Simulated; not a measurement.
**SnS (Cmcm): equation of state with a fit, by script**

Where is the equilibrium volume of SnS (Cmcm), and how stiff is it? Wanted for SnS (Cmcm): an equation of state with a fit.

The COD cell was measured well above room temperature, so it is larger than a cold one.

All numbers are computed with the Python package of the program. Level of theory: DFT LDA, plane waves, PAW.

**1. The structure**

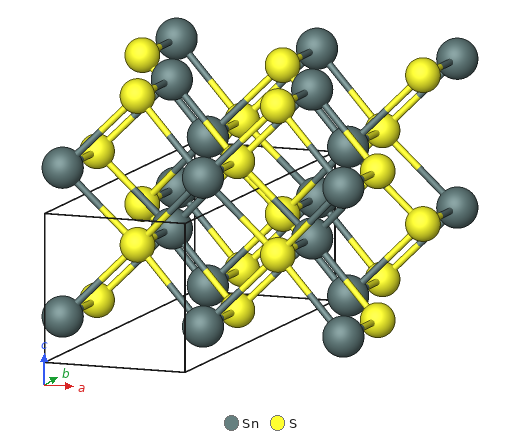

The structure that the script starts from, seen slightly off an axis (tin teal, sulfur yellow). 2×1×2 cells are drawn. The cell is the conventional one. Atoms on cell faces are repeated.

No structure file is read: the coordinates are typed or built in the script.

**2. The script**

eos_sns.py reads:

```python
"""Energy against volume for SnS, with a fit."""

import dft as az
import numpy as np
from pymatgen.analysis.eos import EOS

ECUT = 500
KMESH = (6, 6, 6)

vectors0 = np.array([
    [2.074, -5.74, 0.0],
    [2.074, 5.74, 0.0],
    [0.0, 0.0, 4.177],
])
sites = [
    ("Sn", [0.88, 0.12, 0.25]),
    ("Sn", [0.12, 0.88, 0.75]),
    ("S", [0.651, 0.349, 0.25]),
    ("S", [0.349, 0.651, 0.75]),
]


def on_lattice(cell):
    crystal = az.Crystal(lattice=az.Lattice.of(cell))
    for symbol, position in sites:
        crystal = crystal.atom(symbol, position)
    return crystal

# scale the volume, keep shape and fractions
volumes, energies, pressures = [], [], []
for scale in np.linspace(0.88, 1.12, 7):
    cell = vectors0 * scale ** (1 / 3)
    calc = (
        on_lattice(cell).calculation()
        .functional(az.Functional.LDA)
        .occupations(az.OccupationsMethod.FIXED)
        .basis(ECUT)
        .kpoints(*KMESH)
        .stress()
    )
    summary = calc.run(threads=1).report
    volumes.append(abs(np.linalg.det(cell)) / len(sites))
    energies.append(summary["free_energy_ev"] / len(sites))
    pressures.append(np.trace(summary["stress_gpa"]) / 3)
    print(f"V = {volumes[-1]:8.4f} A^3/atom  F = {energies[-1]:.5f} eV/atom  P = {pressures[-1]:8.3f} GPa")

for form in ["pourier_tarantola"]:
    fit = EOS(eos_name=form).fit(volumes, energies)
    print(f"{form:18s} V0 {fit.v0:8.4f} A^3/atom  B0 {fit.b0_GPa:7.1f} GPa  B1 {fit.b1:5.2f}")
```

**3. The run**

Run with:

```
$ python eos_sns.py
```

Log:

```text
V =  21.8795 A^3/atom  F = -3374.99798 eV/atom  P =    1.795 GPa
V =  22.8740 A^3/atom  F = -3374.99905 eV/atom  P =   -1.326 GPa
V =  23.8686 A^3/atom  F = -3374.98286 eV/atom  P =   -3.794 GPa
V =  24.8631 A^3/atom  F = -3374.95302 eV/atom  P =   -5.744 GPa
V =  25.8576 A^3/atom  F = -3374.91240 eV/atom  P =   -7.282 GPa
V =  26.8521 A^3/atom  F = -3374.86330 eV/atom  P =   -8.489 GPa
V =  27.8467 A^3/atom  F = -3374.80756 eV/atom  P =   -9.429 GPa
pourier_tarantola  V0  22.4209 A^3/atom  B0    68.7 GPa  B1  3.98
```

Run time: 62 s. Hardware: 1 thread of Arm Neoverse V1, shared host; peak memory 0.59 GiB.

**4. What each run gave**

One row for each of the 7 runs:

| run | volume (Å³/atom) | energy from run 2 (meV/atom) | pressure (GPa) | gap on the mesh (eV) | SCF cycles | CPU time (s) |
| --- | --- | --- | --- | --- | --- | --- |
| 1 | 21.880 | 1.08 | 1.79 | 0.31 | 6 | 8.7 |
| 2 | 22.874 | 0.00 | -1.33 | 0.44 | 6 | 8.1 |
| 3 | 23.869 | 16.19 | -3.79 | 0.51 | 6 | 8.3 |
| 4 | 24.863 | 46.03 | -5.74 | 0.58 | 6 | 8.4 |
| 5 | 25.858 | 86.65 | -7.28 | 0.61 | 6 | 8.6 |
| 6 | 26.852 | 135.75 | -8.49 | 0.60 | 6 | 9.4 |
| 7 | 27.847 | 191.49 | -9.43 | 0.62 | 6 | 7.9 |

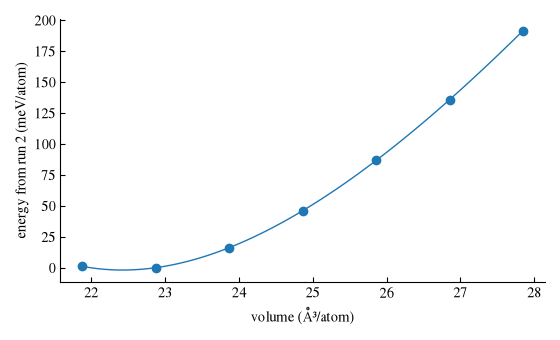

Energy against volume; the line is a third-order Birch-Murnaghan fit.

**5. What came out**

```
                      quantity            value
                 runs compared                7
               range of energy  191.49 meV/atom
lowest point, volume (Å³/atom)           22.874
      equilibrium volume (fit)    22.42 Å³/atom
            bulk modulus (fit)           70 GPa
```

A third-order Birch-Murnaghan fit through the 7 points (the script's own form differs a little) has its minimum at 22.42 Å³ an atom, 9.8 % below the typed cell, with a bulk modulus of 70 GPa and dB/dP = 4.4. From that minimum the energy rises by 3.0 meV an atom on the compressed side and 193.4 meV on the expanded side. The window is off centre, so dB/dP is rough. Reading the output:
- Shape and fractional positions are held along the curve, so the bulk modulus is an upper value where they are free to relax.
- For a gap this small the mesh is coarse, and bands can meet between its points.
- Of the deposited cell: it was measured well above room temperature.
- Pressure is positive in compression.
- At these settings the cell as given stands under about -6 GPa, so it isn't at this functional's equilibrium volume.
